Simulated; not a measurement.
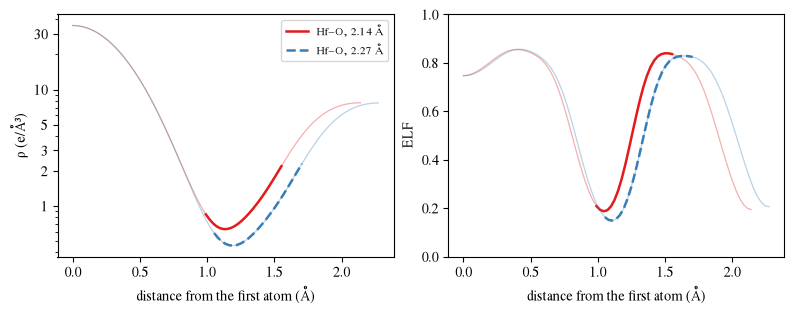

Figure 1: HfO$_{2}$. Valence pseudo-density and ELF along straight lines between neighbouring atoms. Thin, pale parts lie inside the atomic spheres.

Space group Pnma; a cell that goes back to a database of computed crystals (as listed there, or changed since), not necessarily the ambient phase; computed pressure about −13 GPa in this cell.

Level of theory: Kohn-Sham DFT of a periodic cell, LDA, built-in PAW.

In a PAW calculation such maps are meaningful between the atoms, not at the nuclei.

### What can be read from the curves?

Hf–O (2.14 Å): ρ at the midpoint is about 0.67 e/Å³; the ELF peaks at about 0.85 in the valence shell of O, 0.6 Å from its nucleus, and drops to about 0.20 between the two atoms; no localised pair shows between them.
Hf–O (2.27 Å): ρ is about 0.47 e/Å³ halfway; the ELF peaks at about 0.85 in the valence shell of O, 0.6 Å from its nucleus, and drops to about 0.15 between the two atoms (no shared electron pair shows on this line).

Run time: the LDA band structure behind this (12 atoms in its input) took 42 s of wall time on 4 threads of Intel Xeon at 2.7 GHz, with a peak memory of 1.2 GiB. The host was shared with other jobs. The program was a development build.
